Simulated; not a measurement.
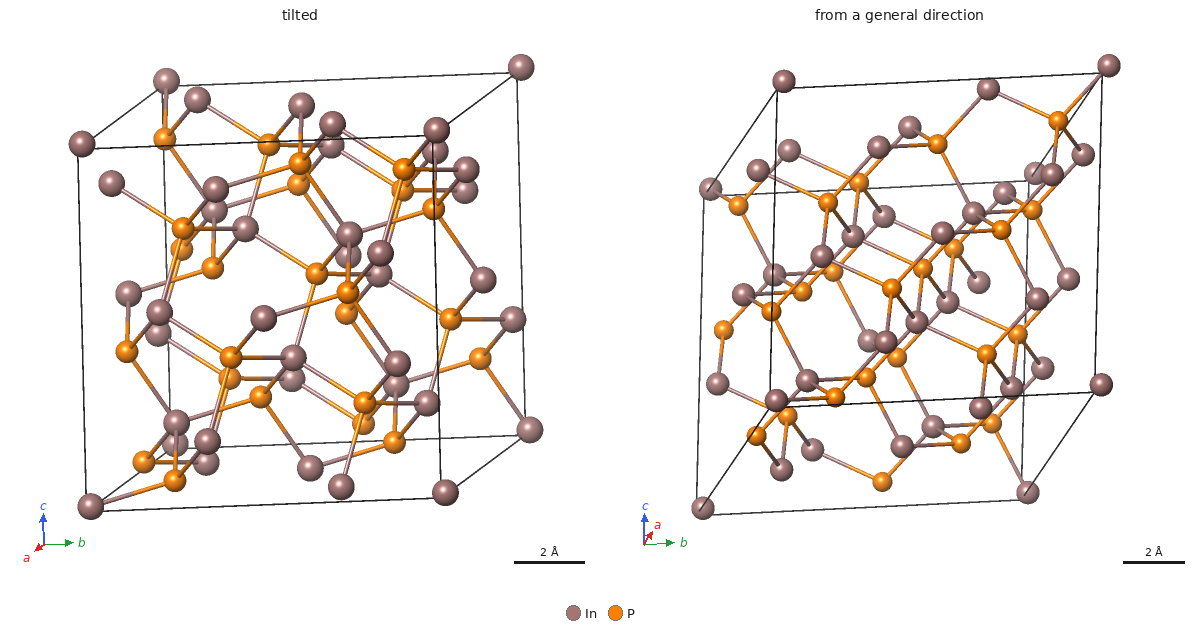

Crystal structure, ball-and-stick style, seen slightly off an axis and from a general direction. The wireframe shows the supercell. The host is InP, in a cell of 48 sites, and the cell is neutral.

Question: Name the defect and give its surroundings.

Answer: An indium vacancy. Around the empty site lie four P at about 2.6 Å.

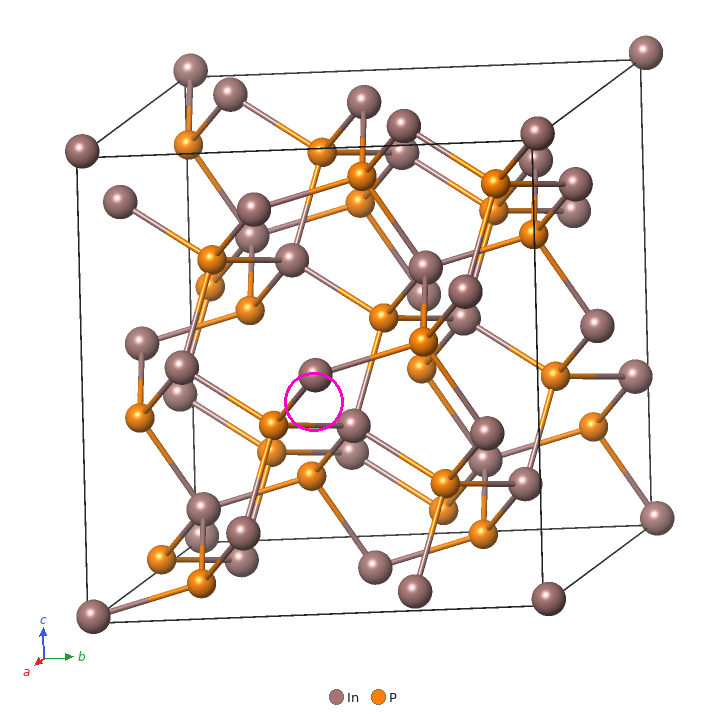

The same cell with a ring at the defect's site.

The structure comes from a structure listed in the Materials Project, repeated into a supercell with a point defect put in. Earlier steps of the study may have refined or changed the cell and positions. It was set up as input for a calculation with the program.

The PBE relaxation behind this (47 atoms in its input) was stopped at its time limit after 9.9 min of wall time on 4 threads of Arm Neoverse V1, with a peak memory of 4.5 GiB. The machine was shared with other jobs. The program was a development build.
